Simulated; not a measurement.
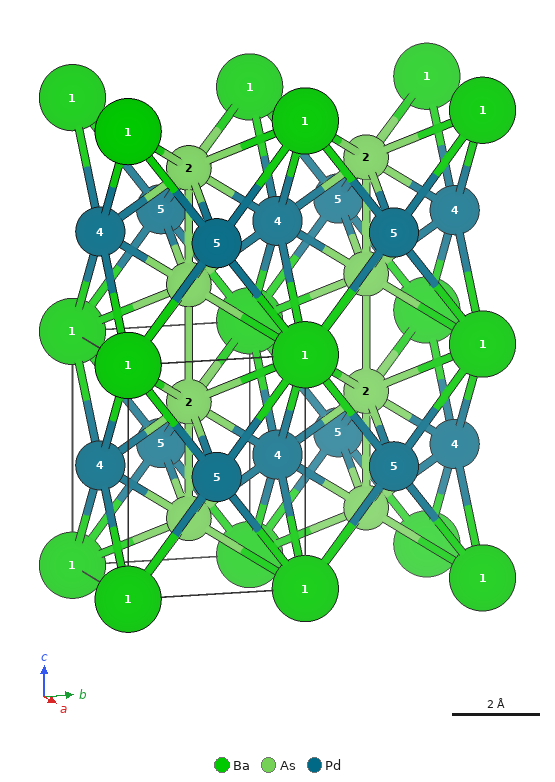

The starting structure (ball-and-stick view of the cell of the calculation, repeated 1 × 2 × 2, seen slightly off an axis; atoms are numbered from 1 in the order of the input).

**Geometry relaxation of BaPd₂As₂ (part 1 of 2)**

System: BaPd₂As₂ (P4/mmm, 5 atoms in the cell).
Method: DFT, PBE, plane waves, PAW, no spin polarisation.

The structure derives from a Materials Project entry. Figures and captions count atoms from 1; the log counts them from 0 in places.

**The input**
```yaml
crystal:
  lattice:
    - [4.303385227, 0.0, 0.0]
    - [0.0, 4.303385227, 0.0]
    - [0.0, 0.0, 5.5199433557]
  atoms:
    - { symbol: Ba, position: [0.0, 0.0, 0.0] }
    - { symbol: As, position: [0.5, 0.5, 0.7492294119] }
    - { symbol: As, position: [0.5, 0.5, 0.2507705881] }
    - { symbol: Pd, position: [0.5, 0.0, 0.5] }
    - { symbol: Pd, position: [0.0, 0.5, 0.5] }
basis:
  ecutwfc: 420
kpoints:
  mp_grid: { grid: [4, 4, 4] }
hamiltonian:
  xc: pbe
scf:
  occupations: { method: fermi_dirac, width: 0.15 }
output:
  forces: true
  stress: true
  eigenvalues: true
relax:
  adjacent_minimum: "off"
  f_tol: 0.01
  max_steps: 30
  cell: { stress_tol: 0.1, fix: [volume] }
```

Hardware: 1 thread of Intel Xeon @ 2.50GHz (Skylake/Cascade Lake), 192 GiB of memory available, shared host.

Launch command:
```bash
dft run input.yaml --threads 1 --pin off --max-ram 2560MiB --backend cpu --events-out ev --progress --plain --runs-dir out
```

**What the program printed**
```
band count auto-derived: 47 (N_el = 76.0; filled up to band 38; 46 by the electrons, moments and atoms)
Engine: dft, x86_64-unknown-linux-gnu
Pseudopotentials: kind: paw
Pseudopotential: Ba, paw, valence charge 10, recommended cutoff 420 eV (normal), Ba.paw
Pseudopotential: As, paw, valence charge 15, recommended cutoff 420 eV (normal), As.paw
Pseudopotential: Pd, paw, valence charge 18, recommended cutoff 420 eV (normal), Pd.paw
Functional definition: PBE
  parameter kappa = 0.804
  parameter beta = 0.06672455060314922
  exchange = pbe_x(kappa = kappa, mu = beta*pi^2/3)
  correlation = pbe_c(beta = beta)
Crystal: 5 atoms, lattice volume = 102.225 Å³
Basis set: ecut = 420 eV, 1995 PW (Γ), exchange–correlation on 60×60×80 points (8 copies of the dense FFT grid, shifted against one another)
Bands: 47, of which v1, the nominal top of the filled ones, is band 38 counted from 1 (37 counted from 0)
Symmetry: 16 space group operations
Space group: P4/mmm (ITA 123), of the structure as read, at distance tolerance 4.7e-5 Å
k-points: 18 of 64
Non-local potential: Ba, projectors of the file, l = 0: 3, l = 1: 2, l = 2: 2, l = 3: 2
Non-local potential: As, projectors of the file, l = 0: 2, l = 1: 2, l = 2: 3, l = 3: 1
Non-local potential: Pd, projectors of the file, l = 0: 2, l = 1: 2, l = 2: 2, l = 3: 1
PAW form: soft (Blöchl's): semilocal exchange-correlation on the pseudo side does not see the compensation charge
PAW one-centre angular grid: Ba, 194 points (default); XC on 64 Gauss nodes
PAW one-centre angular grid: As, 590 points (default); XC on 64 Gauss nodes
PAW one-centre angular grid: Pd, 590 points (default); XC on 64 Gauss nodes
Initial density: superposition of atomic densities (neutral atoms: chi_scale 0, normalization atom), corrected by the library's trained network
Initial wavefunctions: pseudopotential atomic-orbital guess
Functional: x = pbe(κ = 0.804, μ = 0.2195149727645171), c = pbe(β = 0.06672455060314922)
SCF iter   1: F=—  HF=-29611.152952 eV  |F-HF|=—  |Δ(HF+E_count)|=         —  Δρ=5.34e-3  dr2=2.89e-2  ethr=1.77e-3  ⟨swp⟩=8.3  Hψ=3534  notcnv=0  defer=5
preconditioner: auto → Kerker (q_TF=auto, 2.597 Å⁻¹)  [metal: Δε(μ)=0.058 eV  Ē_g=9.344 eV  σ=0.150 eV  W_gap=0.10  n_scr=28 (ndim 8)  ℏωp=22.6 eV  f_vac=0.000  D(μ)=2.88/eV (n_scr^D=18)]
SCF iter   2: F=—  HF=-29611.150057 eV  |F-HF|=—  |Δ(HF+E_count)|=   2.89e-3  Δρ=2.63e-3  dr2=7.42e-3  ethr=3.80e-5  ⟨swp⟩=2.0  Hψ=1143  notcnv=0  defer=5
SCF iter   3: F=—  HF=-29611.148667 eV  |F-HF|=—  |Δ(HF+E_count)|=   1.39e-3  Δρ=6.34e-4  dr2=7.71e-4  ethr=9.76e-6  ⟨swp⟩=2.0  Hψ=1257  notcnv=0  defer=5
SCF iter   4: F=—  HF=-29611.148602 eV  |F-HF|=—  |Δ(HF+E_count)|=   6.55e-5  Δρ=2.49e-4  dr2=1.03e-4  ethr=1.01e-6  ⟨swp⟩=2.2  Hψ=1363  notcnv=0  defer=5
SCF iter   5: F=—  HF=-29611.148606 eV  |F-HF|=—  |Δ(HF+E_count)|=   3.82e-6  Δρ=7.68e-5  dr2=7.03e-6  ethr=1.35e-7  ⟨swp⟩=2.0  Hψ=1482  notcnv=0  defer=5
SCF iter   6: F=—  HF=-29611.148668 eV  |F-HF|=—  |Δ(HF+E_count)|=   6.24e-5  Δρ=3.65e-5  dr2=1.47e-6  ethr=9.25e-9  ⟨swp⟩=2.0  Hψ=1406  notcnv=0  defer=5
SCF iter   7: F=—  HF=-29611.148669 eV  |F-HF|=—  |Δ(HF+E_count)|=   5.69e-7  Δρ=1.35e-5  dr2=2.14e-7  ethr=1.94e-9  ⟨swp⟩=2.0  Hψ=1427  notcnv=0  defer=5
SCF iter   8: F=-29611.148669 eV  HF=-29611.148669 eV  |F-HF|=5.97e-9  |Δ(HF+E_count)|=   7.73e-8  Δρ=2.78e-6  dr2=1.83e-8  ethr=1.32e-10  ⟨swp⟩=8.1  Hψ=3689  notcnv=0
SCF 1 converged in 8 iterations: F = -29611.148669 eV  dr2 = 1.83e-8
  greatest PAW one-centre occupation: 0.999 electrons in one spin orbital (limit 2), on the As atom at site 2 (counted from 0), in its partial waves of l = 2
relax step   1: F+E_penalty+E_count = -29611.14866881 eV  Δ(F+E_penalty+E_count) = +0.000e0 eV  max|allowed force component| = 2.662e-1 eV/Å  Δτ_max = 0.0000 Å  P = +6.676 GPa  Ω = 102.225 Å³  fix = [volume]  reactions: volume +6.676 GPa  (8 SCF iters, dr2 threshold 1.00e-7 eV, accepted)
Initial density: handed on by an earlier stage of this run
Initial wavefunctions: those handed on with the density
iter 1 solved again at ethr=2.03e-6 eV; its pass at ethr=3.10e-3 eV (dr2=1.54e-3 eV) is discarded
SCF iter   1: F=—  HF=-29611.156711 eV  |F-HF|=—  |Δ(HF+E_count)|=         —  Δρ=1.45e-3  dr2=1.53e-3  ethr=2.03e-6  ⟨swp⟩=2.7  Hψ=3767  notcnv=0
preconditioner: auto → Kerker (q_TF=auto, 2.597 Å⁻¹)  [metal: Δε(μ)=0.065 eV  Ē_g=9.319 eV  σ=0.150 eV  W_gap=0.11  n_scr=28 (ndim 8)  ℏωp=22.6 eV  f_vac=0.000  D(μ)=2.84/eV (n_scr^D=18)]
SCF iter   2: F=—  HF=-29611.156533 eV  |F-HF|=—  |Δ(HF+E_count)|=   1.78e-4  Δρ=7.91e-4  dr2=5.25e-4  ethr=2.02e-6  ⟨swp⟩=1.0  Hψ=846  notcnv=0
SCF iter   3: F=—  HF=-29611.156442 eV  |F-HF|=—  |Δ(HF+E_count)|=   9.07e-5  Δρ=1.53e-4  dr2=6.24e-5  ethr=6.91e-7  ⟨swp⟩=2.2  Hψ=1428  notcnv=0
SCF iter   4: F=—  HF=-29611.156493 eV  |F-HF|=—  |Δ(HF+E_count)|=   5.09e-5  Δρ=6.61e-5  dr2=1.39e-5  ethr=8.21e-8  ⟨swp⟩=2.0  Hψ=1434  notcnv=0
SCF iter   5: F=—  HF=-29611.156489 eV  |F-HF|=—  |Δ(HF+E_count)|=   3.87e-6  Δρ=2.91e-5  dr2=2.43e-6  ethr=1.83e-8  ⟨swp⟩=2.0  Hψ=1346  notcnv=0
SCF iter   6: F=-29611.156489 eV  HF=-29611.156489 eV  |F-HF|=1.04e-7  |Δ(HF+E_count)|=   3.97e-7  Δρ=9.99e-6  dr2=1.83e-7  ethr=6.58e-10  ⟨swp⟩=6.8  Hψ=3765  notcnv=0
SCF 2 converged in 6 iterations: F = -29611.156489 eV  dr2 = 1.83e-7
relax step   2: F+E_penalty+E_count = -29611.15648877 eV  Δ(F+E_penalty+E_count) = -7.820e-3 eV  max|allowed force component| = 1.116e-1 eV/Å  Δτ_max = 0.0199 Å  P = +6.164 GPa  Ω = 102.225 Å³  energy of the carried Pulay correction = -1.462e-17 eV  fix = [volume]  reactions: volume +6.164 GPa  (6 SCF iters, dr2 threshold 5.00e-7 eV, accepted)
iter 1 solved again at ethr=5.36e-6 eV; its pass at ethr=3.10e-3 eV (dr2=4.08e-3 eV) is discarded
SCF iter   1: F=—  HF=-29611.160958 eV  |F-HF|=—  |Δ(HF+E_count)|=         —  Δρ=2.07e-3  dr2=4.30e-3  ethr=5.36e-6  ⟨swp⟩=1.9  Hψ=4110  notcnv=0
preconditioner: auto → Kerker (q_TF=auto, 2.597 Å⁻¹)  [metal: Δε(μ)=0.040 eV  Ē_g=9.305 eV  σ=0.150 eV  W_gap=0.07  n_scr=28 (ndim 8)  ℏωp=22.6 eV  f_vac=0.000  D(μ)=2.56/eV (n_scr^D=18)]
SCF iter   2: F=—  HF=-29611.160440 eV  |F-HF|=—  |Δ(HF+E_count)|=   5.18e-4  Δρ=1.07e-3  dr2=1.24e-3  ethr=5.36e-6  ⟨swp⟩=1.1  Hψ=848  notcnv=0
SCF iter   3: F=—  HF=-29611.160226 eV  |F-HF|=—  |Δ(HF+E_count)|=   2.14e-4  Δρ=2.16e-4  dr2=1.12e-4  ethr=1.64e-6  ⟨swp⟩=2.1  Hψ=1338  notcnv=0
SCF iter   4: F=—  HF=-29611.160252 eV  |F-HF|=—  |Δ(HF+E_count)|=   2.62e-5  Δρ=7.32e-5  dr2=1.43e-5  ethr=1.47e-7  ⟨swp⟩=2.0  Hψ=1489  notcnv=0
SCF iter   5: F=—  HF=-29611.160246 eV  |F-HF|=—  |Δ(HF+E_count)|=   5.93e-6  Δρ=3.89e-5  dr2=3.57e-6  ethr=1.88e-8  ⟨swp⟩=2.0  Hψ=1325  notcnv=0
SCF iter   6: F=-29611.160245 eV  HF=-29611.160245 eV  |F-HF|=5.91e-8  |Δ(HF+E_count)|=   7.89e-7  Δρ=1.34e-5  dr2=2.26e-7  ethr=6.58e-10  ⟨swp⟩=5.2  Hψ=4181  notcnv=0
SCF 3 converged in 6 iterations: F = -29611.160245 eV  dr2 = 2.26e-7
relax step   3: F+E_penalty+E_count = -29611.16024525 eV  Δ(F+E_penalty+E_count) = -3.756e-3 eV  max|allowed force component| = 1.743e-2 eV/Å  Δτ_max = 0.0213 Å  P = +5.670 GPa  Ω = 102.225 Å³  energy of the carried Pulay correction = -1.097e-17 eV  fix = [volume]  reactions: volume +5.670 GPa  (6 SCF iters, dr2 threshold 5.00e-7 eV, accepted)
iter 1 solved again at ethr=1.12e-7 eV; its pass at ethr=3.10e-3 eV (dr2=8.48e-5 eV) is discarded
SCF iter   1: F=—  HF=-29611.160303 eV  |F-HF|=—  |Δ(HF+E_count)|=         —  Δρ=2.13e-4  dr2=6.12e-5  ethr=1.12e-7  ⟨swp⟩=2.9  Hψ=3719  notcnv=0
preconditioner: auto → Kerker (q_TF=auto, 2.597 Å⁻¹)  [metal: Δε(μ)=0.046 eV  Ē_g=9.302 eV  σ=0.150 eV  W_gap=0.08  n_scr=28 (ndim 8)  ℏωp=22.6 eV  f_vac=0.000  D(μ)=2.56/eV (n_scr^D=18)]
SCF iter   2: F=—  HF=-29611.160345 eV  |F-HF|=—  |Δ(HF+E_count)|=   4.18e-5  Δρ=1.07e-4  dr2=1.97e-5  ethr=8.06e-8  ⟨swp⟩=1.6  Hψ=876  notcnv=0
SCF iter   3: F=—  HF=-29611.160345 eV  |F-HF|=—  |Δ(HF+E_count)|=   8.23e-8  Δρ=2.47e-5  dr2=1.93e-6  ethr=2.59e-8  ⟨swp⟩=2.2  Hψ=1250  notcnv=0
SCF iter   4: F=—  HF=-29611.160345 eV  |F-HF|=—  |Δ(HF+E_count)|=   3.60e-7  Δρ=9.84e-6  dr2=1.63e-7  ethr=2.54e-9  ⟨swp⟩=2.0  Hψ=1374  notcnv=0
iter 5 did not close the SCF: its close was put off for the readings that it lacked (scf_convergence_deferred on its scf_iter line)
SCF iter   5: F=-29611.160344 eV  HF=-29611.160345 eV  |F-HF|=2.66e-8  |Δ(HF+E_count)|=   3.59e-8  Δρ=3.58e-6  dr2=2.43e-8  ethr=2.15e-10  ⟨swp⟩=2.0  Hψ=1393  notcnv=0
SCF iter   6: F=-29611.160345 eV  HF=-29611.160345 eV  |F-HF|=8.73e-11  |Δ(HF+E_count)|=   1.12e-8  Δρ=1.96e-6  dr2=5.27e-9  ethr=3.19e-11  ⟨swp⟩=3.8  Hψ=3385  notcnv=0
SCF 4 converged in 6 iterations: F = -29611.160345 eV  dr2 = 5.27e-9
relax step   4: F+E_penalty+E_count = -29611.16034450 eV  Δ(F+E_penalty+E_count) = -9.925e-5 eV  max|allowed force component| = 2.754e-3 eV/Å  Δτ_max = 0.0004 Å  P = +5.677 GPa  Ω = 102.225 Å³  energy of the carried Pulay correction = -1.828e-17 eV  fix = [volume]  reactions: volume +5.677 GPa  (6 SCF iters, dr2 threshold 3.49e-8 eV, accepted)
Initial wavefunctions: pseudopotential atomic-orbital guess (no wavefunctions were taken with the density)
iter 1 solved again at ethr=2.20e-6 eV; its pass at ethr=3.10e-3 eV (dr2=1.67e-3 eV) is discarded
SCF iter   1: F=—  HF=-29611.160238 eV  |F-HF|=—  |Δ(HF+E_count)|=         —  Δρ=7.58e-5  dr2=1.90e-7  ethr=2.20e-6  ⟨swp⟩=2.9  Hψ=5268  notcnv=0
eigensolver tolerance schedule: the retry pair's looser diagonalisation over-reported the residual by 8785.57 of it (diagonalisation noise at an unbounded share of the residual, at the tolerance the schedule requests for it); recorded, not acted on — ethr = c·dr2/N_el stays at c = 1.0e-1
preconditioner: auto → Kerker (q_TF=auto, 2.597 Å⁻¹)  [metal: Δε(μ)=0.045 eV  Ē_g=9.302 eV  σ=0.150 eV  W_gap=0.08  n_scr=28 (ndim 8)  ℏωp=22.6 eV  f_vac=0.000  D(μ)=2.57/eV (n_scr^D=18)]
SCF iter   2: F=—  HF=-29611.160318 eV  |F-HF|=—  |Δ(HF+E_count)|=   7.98e-5  Δρ=3.84e-5  dr2=4.78e-8  ethr=2.50e-10  ⟨swp⟩=3.4  Hψ=2075  notcnv=0
SCF iter   3: F=—  HF=-29611.160327 eV  |F-HF|=—  |Δ(HF+E_count)|=   9.45e-6  Δρ=2.45e-6  dr2=2.39e-9  ethr=6.29e-11  ⟨swp⟩=2.0  Hψ=1423  notcnv=0
SCF iter   4: F=—  HF=-29611.160327 eV  |F-HF|=—  |Δ(HF+E_count)|=   2.56e-8  Δρ=6.87e-7  dr2=7.10e-10  ethr=3.15e-12  ⟨swp⟩=2.1  Hψ=1418  notcnv=0
SCF iter   5: F=—  HF=-29611.160327 eV  |F-HF|=—  |Δ(HF+E_count)|=  4.51e-10  Δρ=2.89e-7  dr2=2.33e-10  ethr=1.00e-12  ⟨swp⟩=2.4  Hψ=1433  notcnv=0
SCF iter   6: F=-29611.160327 eV  HF=-29611.160327 eV  |F-HF|=1.82e-11  |Δ(HF+E_count)|=  3.64e-12  Δρ=1.41e-7  dr2=4.94e-11  ethr=1.00e-12  ⟨swp⟩=5.4  Hψ=3253  notcnv=0
SCF 5 converged in 6 iterations: F = -29611.160327 eV  dr2 = 4.94e-11
relax step   5: F+E_penalty+E_count = -29611.16032743 eV  Δ(F+E_penalty+E_count) = +1.707e-5 eV  max|allowed force component| = 2.757e-3 eV/Å  Δτ_max = 0.0000 Å  P = +5.677 GPa  Ω = 102.225 Å³  fix = [volume]  reactions: volume +5.677 GPa  stress off target by 2.92e-4 GPa on what of the cell is left free  SCF on the basis re-selected at this cell (its energy is not comparable with the rows above)  (6 SCF iters)
```

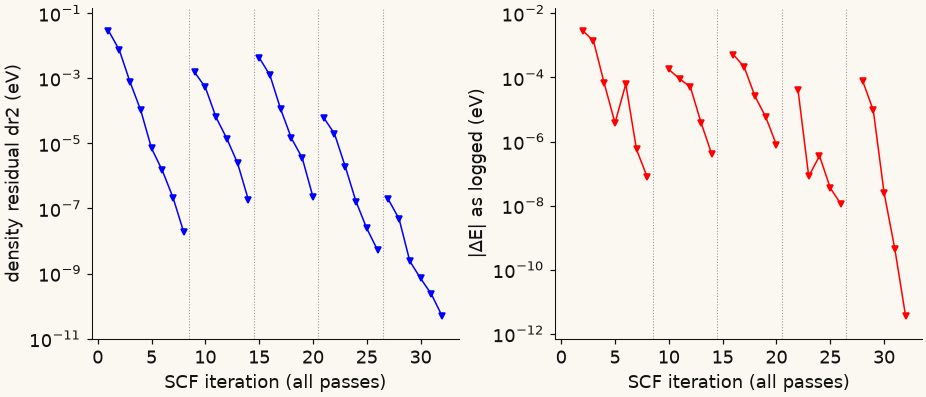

Convergence of the self-consistent field: density residual dr2 and size of the energy change against the SCF iteration. The dotted lines part the SCF passes of the relaxation: geometry steps, rejected trials and re-solves on a re-selected basis. The 5 passes take 6 to 8 iterations each, 32 in all.

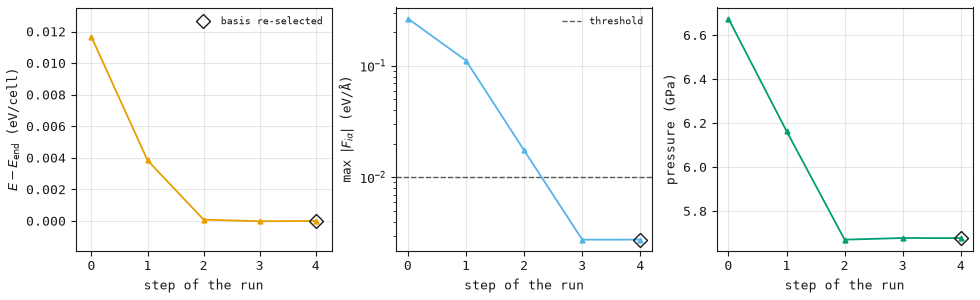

Progress of the relaxation, step by step (the first geometry is step 0 here and step 1 in the log).

Timing: the PBE fixed-volume relaxation behind this (5 atoms in its input) took 32 s (wall time) on one thread of Intel Xeon Platinum 8259CL (Skylake/Cascade Lake). The machine was shared, and the program was a development build.
